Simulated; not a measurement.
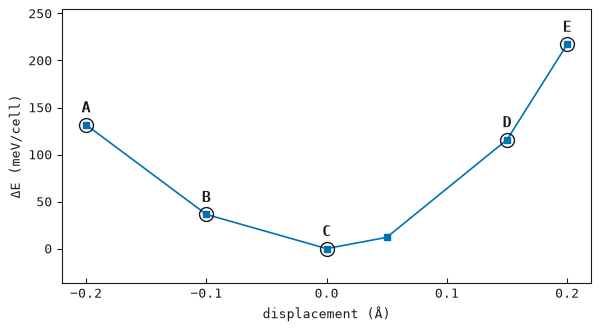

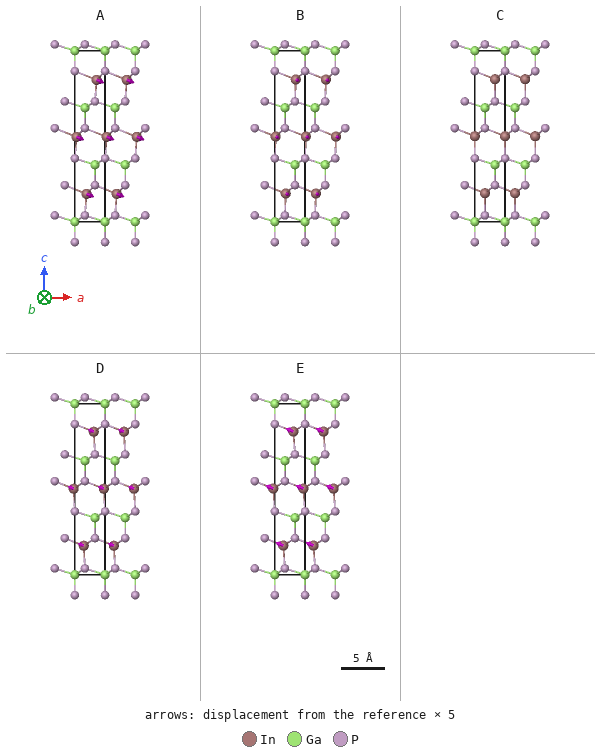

A scan of crystalline InGaP$_{2}$ (R3m): the whole In sublattice is shifted rigidly, towards the nearest copy of atom 3 (P) at 2.523 Å, all else fixed. The lettered frames are marked on the plot. Style: ball-and-stick. Shown: the conventional cell (3 times the calculation's cell), repeated 2 × 2 × 1 with one cell outlined, along the b axis. Purple arrows: displacements from the reference. Lengths and directions refer to the drawn axes.

These are results of DFT PBEsol, scalar-relativistic, plane waves, PAW, not measurements. (plane-wave cutoff 420 eV; k-point mesh 12 × 12 × 12; occupations gaussian; smearing width 0.05 eV; no spin polarisation). Energies (free energies at the smearing named) are counted from the cell as listed in its source, which wasn't relaxed.

> Describe the profile.

The lowest computed point lies at the displacement 0.00 Å (0.0 meV/cell). At the ends of the scan the energy is 131.6 meV/cell (−0.20 Å) and 217.3 meV/cell (0.20 Å). A fit over the points gives a curvature at zero of about 8.7 eV/Å² per cell. The well is lopsided: at ±0.20 Å the energy is 1.7 times higher on the positive side. At the highest point the shortest interatomic distance is 2.32 Å, against 2.38 Å in the reference. The distortion takes the space group from R3m to Cm.

Cost: 6 of the runs behind this (PBEsol single point; inputs of 4 atoms) took 10 s to 2 min of wall time each (median 94 s), on 1 to 2 threads of Intel Xeon 6975P-C (Granite Rapids) or Intel Xeon Platinum 8259CL (Skylake/Cascade Lake). Launch command of the longest: `dft run input.yaml --threads 1 --pin off --max-ram 2560MiB --backend cpu --events-out ev --progress --plain --runs-dir out`. The hosts were shared, and the program was a development build.
